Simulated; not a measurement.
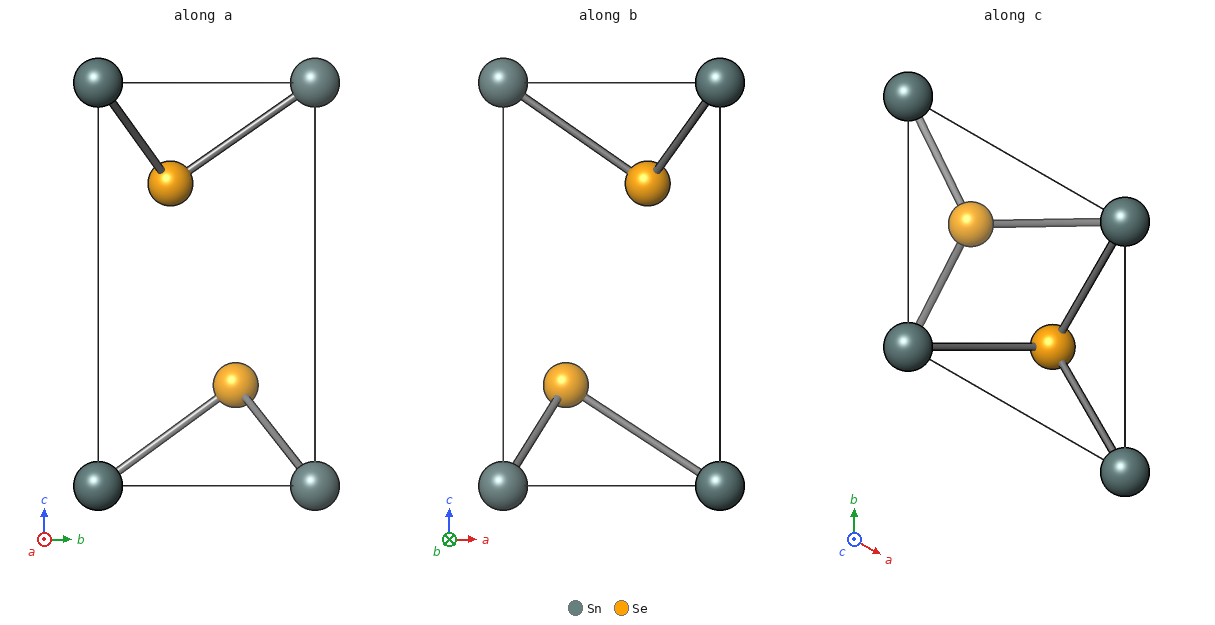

Drawn in the ball-and-stick manner and seen along the a axis, along the b axis and along the c axis. One unit cell is framed, with atoms on its boundary repeated.

Lattice: a = 3.811 Å, b = 3.811 Å, c = 6.137 Å, α = 90.00°, β = 90.00°, γ = 120.00°.

Bonding distances used: Se–Sn up to 3.33 Å (cut-off distances).

The composition is SnSe₂.

**Describe the environment of the Se atoms.**

Three Sn in a trigonal pyramidal arrangement at about 2.6 to 2.8 Å.

**In how many dimensions do the bonds extend?**

The contacts within bonding distance build SnSe2 layers parallel to (001).

**Identify the parent structure behind the distortion.**

It is a distorted form of a primitive hexagonal structure, space group P-3m1 (No. 164) within 0.45 Å: cadmium iodide (CdI₂, 1T) type.

It goes back to a structure as deposited in the Crystallography Open Database. The cell was then strained or its atoms displaced on purpose. The program was used for an electronic-structure calculation on it.

At this level of theory the cell isn't at rest (force components up to 0.6 eV/Å), so its distances can differ from those at equilibrium, the more so the softer the solid.

The PBEsol single point behind this (3 atoms in its input) took 25 s on one thread of Arm Neoverse N1, with a peak memory of 0.38 GiB. Launch command: `dft run input.yaml --threads 1 --pin off --max-ram 2560MiB --backend cpu --events-out ev --progress --plain --runs-dir out`. The host was shared, so the time is rough. The program was a development build.
